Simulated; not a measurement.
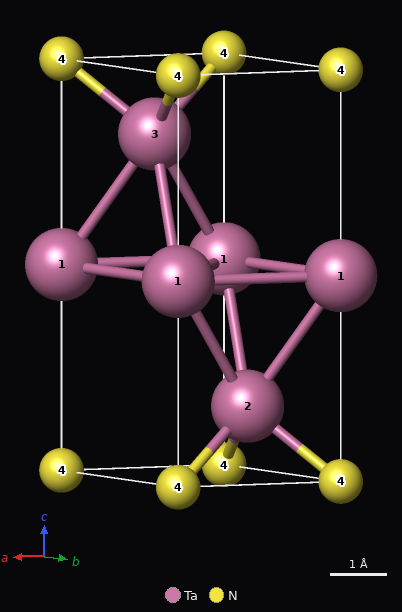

Reference structure: a symmetric starting cell of Ta3N. The picture is a ball-and-stick view of the cell of the calculation, seen from a free direction.

Theory: DFT r2SCAN, scalar-relativistic, plane waves, PAW. Settings: plane-wave cutoff 500 eV; k-point mesh 15 × 15 × 6; occupations gaussian; smearing width 0.1 eV; no spin polarisation.

Now this is done to it. All lengths are scaled by +0.5 % (volume +1.6 %), the atoms keeping their fractional coordinates. No relaxation follows. The starting cell wasn't computed here and needn't be at equilibrium, so the pressure needn't be due to the change alone.

Q: What does the calculation give for the changed structure?

A: Among the bonded contacts that change: Ta–Ta 3.032 → 3.048 Å, Ta–Ta 3.014 → 3.030 Å, N–Ta 2.186 → 2.197 Å. The space group stays P-3m1 (No. 164). The pressure is −7.6 GPa (not all of it need come from the change, since the unchanged cell can be under pressure at this level too). The principal stresses (compression positive) are −6.0 GPa along c and −8.4 GPa across it. The largest forces, 0.13 eV/Å, act on Ta2 and Ta3; on Ta3 it points along +c.

Timing: the r2SCAN single point behind this (4 atoms in its input) took 33 s of wall time on one thread (processor not recorded). Command: `dft run input.yaml --threads 1 --pin off --max-ram 1331MiB --backend cpu --events-out ev --progress --plain --runs-dir out`. The program was a development build.
